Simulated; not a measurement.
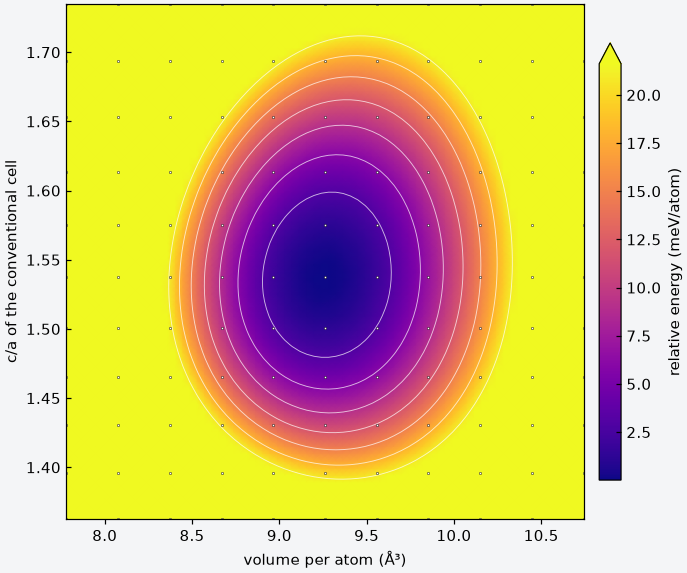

LiF (P6_3mc, No. 186; 4 atoms in the cell). The energy is mapped over volume and the cell's shape. The first coordinate is: volume per atom; the second: c/a of the conventional cell. Nothing is relaxed (fractional coordinates fixed). The scan uses an 11 × 11 grid. Points are written as (first, second). Energies: meV/atom, counted from the lowest grid point. Computed with DFT LDA, scalar-relativistic, plane waves, PAW. Settings: cutoff 520 eV, k-mesh 9×9×6 in the order of the run's cell vectors, gaussian smearing 0.05 eV, no spin polarisation.

Drawn: a smooth colour map with a few white contour lines, dots at the grid points, one colour for all values above the top of the scale. Between grid points the surface is interpolated.

### Where is the minimum, and how stiff is the well along each coordinate?

The interpolated minimum is at volume per atom ≈ 9.261 Å³, c/a of the conventional cell ≈ 1.538. The curvatures there are about 0.18 eV/(Å³)² and 6.8 eV, with a cross term of about −0.06 eV/Å³ (per cell of 4 atoms). Round the minimum the two coordinates are weakly coupled (coupling −0.05 in units of the two stiffnesses).

The run behind this (4 atoms in its input) needed 1.8 min (wall time) on one thread of AMD EPYC 9R45 (Zen 5). Command: `dft run input.yaml --threads 1 --pin off --max-ram 2048MiB --backend cpu --events-out ev --progress --plain --runs-dir out`. The host was shared, and the program was a development build.
